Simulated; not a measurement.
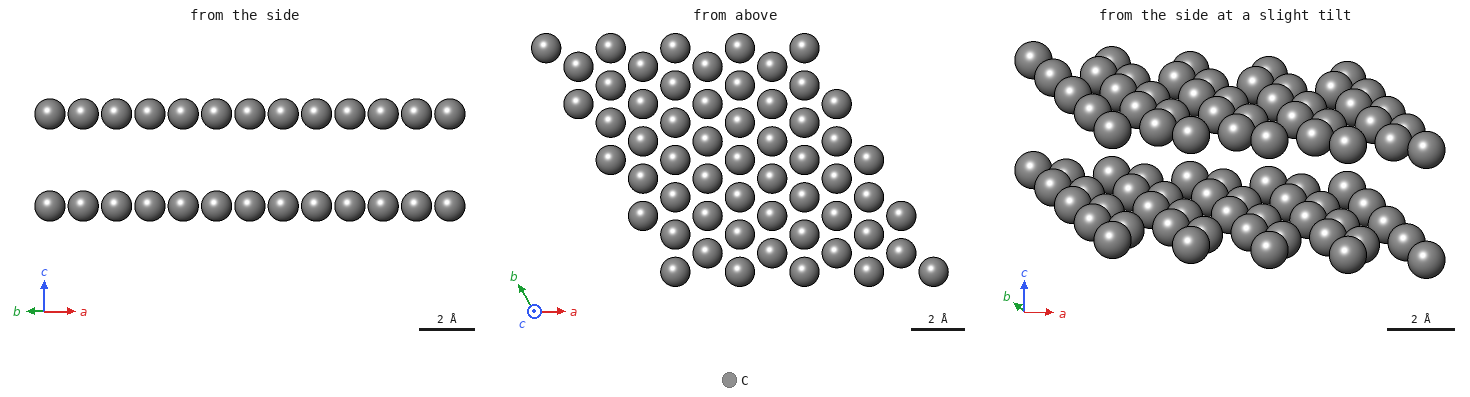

A spheres-only picture of a periodic sheet, seen from the side, from above and from the side at a slight tilt. The surface normal points up in side views; the vacuum is left out. 4×4 cells are drawn in the plane, with atoms at the edges repeated.

The cell holds 4 C.

> Give the thickness from the bottom atom to the top atom.

About 3.4 Å from the lowest to the highest atom.

> Count the planes and say what each contains, starting at the top.

Two planes: C / C.

The model was built from a structure listed in the Materials Project. It was relaxed at fixed volume with DFT PBE+D3(BJ), scalar-relativistic, plane waves, PAW.

The PBE+D3(BJ) fixed-volume relaxation behind this (4 atoms in its input) took 64 s on one thread of Arm Neoverse V1, with a peak memory of 0.41 GiB. The host was shared, so the time is rough. The program was a development build.
